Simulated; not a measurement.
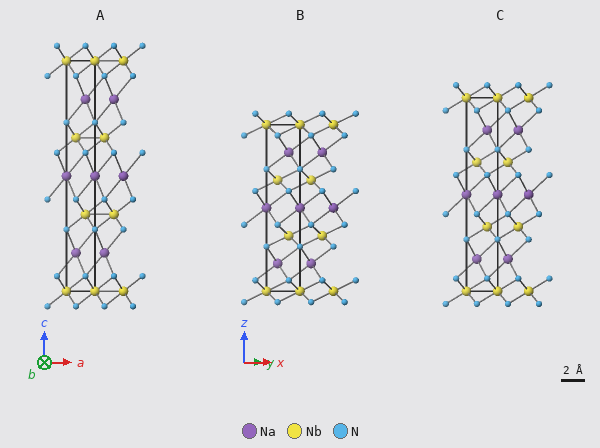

Energy scan for crystalline NaNbN2 (R-3m), in which the ratio of the cell's length along z to its lengths across, counted as 1 for the reference, is changed at fixed volume (a c/a path), with the atoms kept at their fractional coordinates. x, y and z are the Cartesian axes of the input. The picture is a ball-and-stick view of the conventional cell (3 times the calculation's cell), repeated 2 × 2 × 1 with one cell outlined, seen along the b axis. Lengths and directions refer to the drawn axes.

Level of theory: DFT PBE, scalar-relativistic, plane waves, PAW. Set-up: plane-wave cutoff 420 eV; k-point mesh 12 × 12 × 12; occupations gaussian; smearing width 0.05 eV; no spin polarisation. Energies (free energies at the smearing named) are counted from the cell as listed in its source, which wasn't relaxed.

Question: Order these geometries by energy, lowest first.

Answer: Lowest first: C (the relative ratio 1.00, 0 meV/atom), B (the relative ratio 0.80, 271 meV/atom), A (the relative ratio 1.30, 451 meV/atom). Over the whole scan: the lowest computed point lies at the relative ratio 1.00 (0 meV/atom). The end points stand at 271 meV/atom (0.80) and 451 meV/atom (1.30). The unrelaxed reference is under a pressure of −1.5 GPa. The distortion keeps the space group R-3m. At the relative ratio 1.30 the cell of the drawing goes a 3.144 → 2.881 Å, b 3.144 → 2.881 Å, c 16.933 → 20.169 Å. The band gap on the mesh, 0.97 eV in the reference, closes at 1.20, 1.30.

Time and hardware: 9 of the runs behind this (PBE single point; inputs of 4 atoms) needed 15 to 21 s of wall time each (median 16 s), on one thread (processor not recorded). Launch command: `dft run input.yaml --threads 1 --pin off --max-ram 1228MiB --backend cpu --events-out ev --progress --plain --runs-dir out`. The program was a development build.
